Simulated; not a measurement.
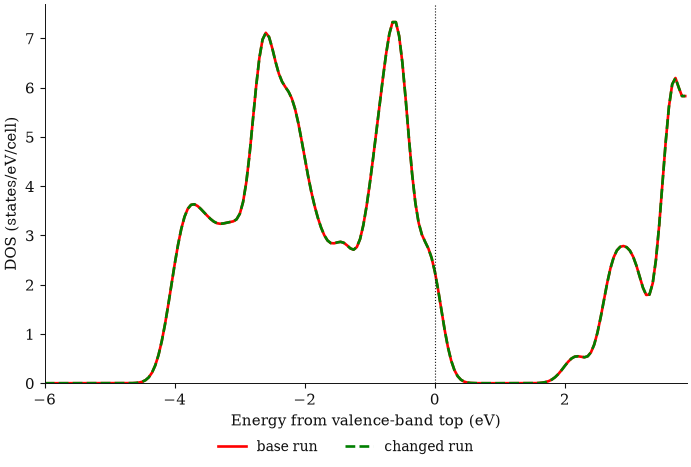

Densities of states of two runs on BaTiO₃, space group Amm2, 5 atoms in the cell, each from its own valence-band top, built from the levels of each run's k mesh with Gaussians 0.4 eV wide, which blur the band edges.

Base run: DFT with PBEsol, PAW plane waves, no spin polarisation, 5×5×5 k mesh, 420 eV cutoff, Fermi-Dirac smearing of 0.11 eV.

The second run changes scf.convergence.dr2_threshold from the default to 1e-06.

Question: What does the change do to the electronic structure?

Answer: Almost nothing at this scale: the two curves lie nearly on top of each other. Both runs have a gap of 2.01 eV on their mesh. The free energy is unchanged within 0.1 meV an atom.

On the base run: The atoms aren't at rest in this cell (largest force 0.3 eV/Å), so the relaxed material can differ.

Time and hardware: of two timed runs behind this (inputs of 5 atoms), the shorter needed 9 s of wall time and the longer 14 s, on one thread of Arm Neoverse N1. The hosts were shared, so the times are rough. The program was a development build.
